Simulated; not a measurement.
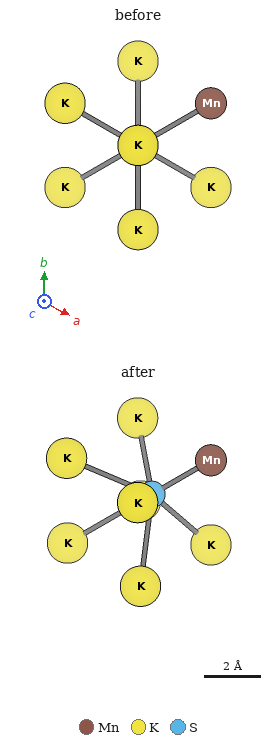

The structure of a defect cell of composition K₃₁MnS₁₆ before (top) and after (bottom) a relaxation, at one scale.

The picture is a ball-and-stick view of the atoms within 4.2 Å of the atom that moves most (axes of the cell of the calculation (origin shifted)), seen along the c axis.

Case: Mn on a K site (c), charge +0, atoms relaxed at the host's cell.

All numbers below come from DFT PBE, scalar-relativistic, plane waves, PAW.

Input file:
```yaml
crystal:
  lattice:
    - [7.4620771295, 7.4620771295, 7.4620771295]
    - [-7.4620771295, 7.4620771295, -7.4620771295]
    - [-7.4620771295, -7.4620771295, 7.4620771295]
  atoms:
    - { symbol: Mn, position: [0.75, 0.0, 0.0], spin: 4.0 }
    - { symbol: K, position: [0.75, 0.75, 0.25] }
    - { symbol: K, position: [0.0, 0.75, 0.0] }
    - { symbol: K, position: [0.75, 0.5, 0.5] }
    - { symbol: K, position: [0.0, 0.5, 0.25] }
    - { symbol: K, position: [0.25, 0.5, 0.0] }
    - { symbol: K, position: [0.75, 0.25, 0.75] }
    - { symbol: K, position: [0.0, 0.25, 0.5] }
    - { symbol: K, position: [0.25, 0.25, 0.25] }
    - { symbol: K, position: [0.5, 0.25, 0.0] }
    - { symbol: K, position: [0.0, 0.0, 0.75] }
    - { symbol: K, position: [0.25, 0.0, 0.5] }
    - { symbol: K, position: [0.5, 0.0, 0.25] }
    - { symbol: K, position: [0.25, 0.75, 0.75] }
    - { symbol: K, position: [0.5, 0.75, 0.5] }
    - { symbol: K, position: [0.5, 0.5, 0.75] }
    - { symbol: K, position: [0.25, 0.0, 0.0] }
    - { symbol: K, position: [0.25, 0.75, 0.25] }
    - { symbol: K, position: [0.5, 0.75, 0.0] }
    - { symbol: K, position: [0.25, 0.5, 0.5] }
    - { symbol: K, position: [0.5, 0.5, 0.25] }
    - { symbol: K, position: [0.75, 0.5, 0.0] }
    - { symbol: K, position: [0.25, 0.25, 0.75] }
    - { symbol: K, position: [0.5, 0.25, 0.5] }
    - { symbol: K, position: [0.75, 0.25, 0.25] }
    - { symbol: K, position: [0.0, 0.25, 0.0] }
    - { symbol: K, position: [0.5, 0.0, 0.75] }
    - { symbol: K, position: [0.75, 0.0, 0.5] }
    - { symbol: K, position: [0.0, 0.0, 0.25] }
    - { symbol: K, position: [0.75, 0.75, 0.75] }
    - { symbol: K, position: [0.0, 0.75, 0.5] }
    - { symbol: K, position: [0.0, 0.5, 0.75] }
    - { symbol: S, position: [0.5, 0.75, 0.75] }
    - { symbol: S, position: [0.5, 0.5, 0.0] }
    - { symbol: S, position: [0.75, 0.5, 0.75] }
    - { symbol: S, position: [0.5, 0.25, 0.25] }
    - { symbol: S, position: [0.75, 0.25, 0.0] }
    - { symbol: S, position: [0.0, 0.25, 0.75] }
    - { symbol: S, position: [0.5, 0.0, 0.5] }
    - { symbol: S, position: [0.75, 0.0, 0.25] }
    - { symbol: S, position: [0.0, 0.0, 0.0] }
    - { symbol: S, position: [0.25, 0.0, 0.75] }
    - { symbol: S, position: [0.75, 0.75, 0.5] }
    - { symbol: S, position: [0.0, 0.75, 0.25] }
    - { symbol: S, position: [0.25, 0.75, 0.0] }
    - { symbol: S, position: [0.0, 0.5, 0.5] }
    - { symbol: S, position: [0.25, 0.5, 0.25] }
    - { symbol: S, position: [0.25, 0.25, 0.5] }
  host:
    lattice:
      - [0.0, 3.7310385647, 3.7310385647]
      - [3.7310385647, 0.0, 3.7310385647]
      - [3.7310385647, 3.7310385647, 0.0]
    atoms:
      - { symbol: K, position: [0.75, 0.75, 0.75] }
      - { symbol: K, position: [0.25, 0.25, 0.25] }
      - { symbol: S, position: [0.0, 0.0, 0.0] }
basis:
  ecutwfc: 420
  xc_grid: 2
kpoints:
  mp_grid: { grid: [2, 2, 2], shift: [0.5, 0.5, 0.5] }
hamiltonian:
  xc: pbe
scf:
  occupations: { method: gaussian, width: 0.01 }
output:
  forces: true
  stress: false
  eigenvalues: true
  populations: true
  charged_corrections:
    defect_position: [0.75, 0.0, 0.0]
    epsilon: [[6.3831, 0.0, 0.0], [0.0, 6.3831, 0.0], [0.0, 0.0, 6.3831]]
  write_density: true
  write_potential: true
  elf: true
  volumetric_format: npy
magnetization:
  spin_polarized: true
relax:
  adjacent_minimum: "off"
  f_tol: 0.025
  max_steps: 45
```

Run as
```bash
dft run input.yaml --threads 4 --pin off --max-ram 6144MiB --backend cpu --events-out ev --progress --plain --runs-dir out
```

**Describe what moved and what it gained.**

After 6 accepted moves (7 points after the start) the energy has fallen by 0.743 eV per cell of the calculation. The largest force component goes from 0.2 to 0.017 eV/Å. 1 step only repeated the SCF at the same geometry. The largest moves, 0.62 Å, are those of S33, S37, S40 and S41. S33 goes along [1 1 1]. By element the largest moves are S 0.62 Å, K 0.11 Å. Mn stays in place. The cell doesn't change. Near-neighbour distances that change, for instance: Mn1–S33 3.231 → 2.611 Å, K20–S33 3.231 → 3.741 Å, K14–S33 3.231 → 3.477 Å, K19–S33 3.231 → 3.094 Å.

Cost: the PBE relaxation behind this (48 atoms in its input) took 15 min of wall time on 4 threads of Arm Neoverse V1, with a peak memory of 4.4 GiB. The machine was shared, and the program was a development build.
